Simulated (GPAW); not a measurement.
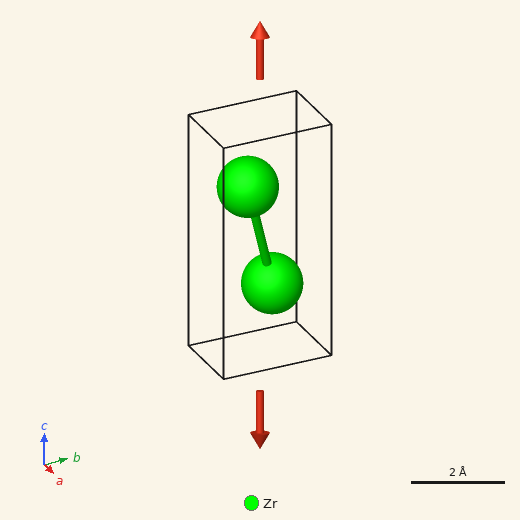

Zr, hexagonal close-packed (Mg type), space group P6₃/mmc (No. 194). The run's cell of 2 atoms is drawn unstrained, with atoms on its boundary repeated; the arrows mark the Cartesian direction z (along c), along which it is stretched or compressed while the other dimensions are held. The atoms keep their fractional positions. The cell is a structure as deposited in the Crystallography Open Database.

Alike in all runs: GPAW 26.7.0; functional PBEsol; potentials PAW data sets generated in the run's folder for this functional; cutoff 600 eV; k mesh 9 × 9 × 5 on the run's cell of 2 atoms; occupations fermi-dirac, width 0.05 eV; no spin polarisation; no spin-orbit coupling. Stress is positive in compression, averaged over the directions named.

| strain (%) | ΔE (meV/atom) | stress along z (GPa) | stress across, x/y (GPa) |
| --- | --- | --- | --- |
| −4 | 3.6 | 4.11 | -1.23 |
| −2 | -3.3 | 0.40 | -2.61 |
| −1 | -2.9 | -1.37 | -3.23 |
| 0 | 0.0 | -3.05 | -3.83 |
| +1 | 5.2 | -4.66 | -4.39 |
| +2 | ? | ? | ? |
| +4 | 34.2 | -8.95 | -5.98 |

> How stiff is the crystal along the strain, and what belongs in the row left out?

The slope at zero strain is -163 GPa per unit strain, so the clamped-ion stiffness of this cell along z (C33 in these Cartesian axes) is about 160 GPa. The fit puts the stress at +2 % at -6.16 GPa. The run gave -6.18 GPa along, -4.94 GPa across and ΔE = 12.7 meV/atom.

> At which strain does the stress along the strained direction vanish?

Near −1.8 %: the cell as given is stretched along it at this level of theory (-3.1 GPa), so the energy is least there and not at zero.

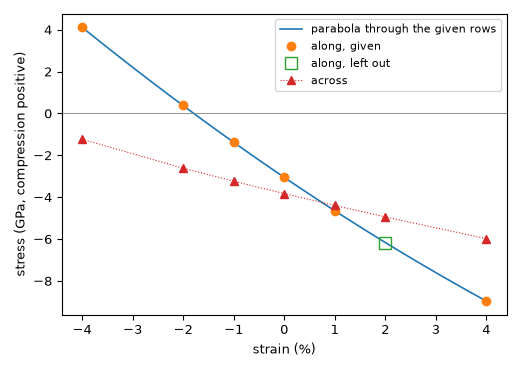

Stress against strain.

Caveat: the density grid can change from cell to cell, which puts small steps into energies and stress; the slope belongs to a cell under 3 GPa of tension, not to the crystal at rest.

Run times: 7 timed runs behind this (PBEsol single point; inputs of 2 atoms) took 14 to 15 s of wall time each (median 14 s), on one thread of Intel Xeon 6975P-C (Granite Rapids). The hosts were shared with other jobs.
